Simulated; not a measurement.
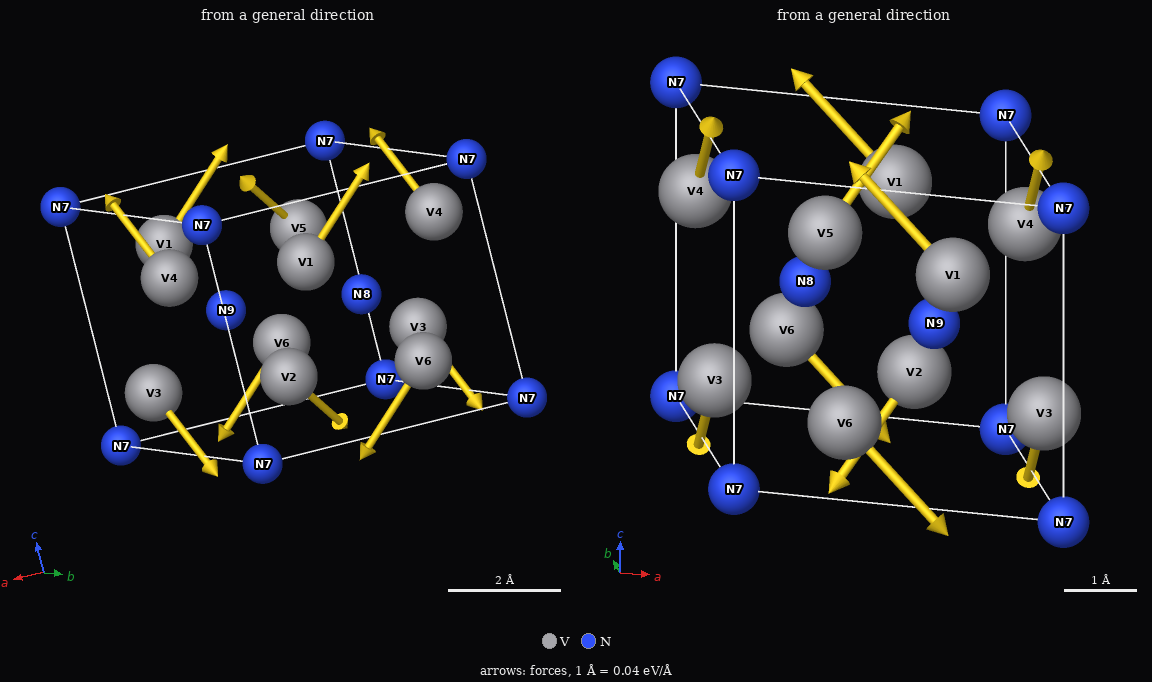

The image is a spheres-only drawing of a crystal, viewed from two general directions. Thin lines show the simulation cell, with boundary atoms drawn in all their periodic places. The arrows are the computed forces on the atoms.

System: V2N. The numbers come from DFT r2SCAN, scalar-relativistic, plane waves, PAW, using E_cut = 500 eV, 12×12×8 k-points, Gaussian smearing of 0.1 eV, no spin polarisation.

Q: Judging by the arrows, is the geometry relaxed?

A: No. The atoms still feel forces of up to about 0.067 eV/Å, above a usual threshold of 0.01 to 0.03 eV/Å.

The model was built from a structure listed in the Materials Project. Earlier steps of the study may have refined or changed the cell and positions. An electronic-structure calculation with the program was run on it.

Cost: the r2SCAN single point behind this (9 atoms in its input) needed 4.8 min of wall time on one thread of Intel Xeon at 2.7 GHz, with a peak memory of 1.5 GiB. The host was shared, and the program was a development build.
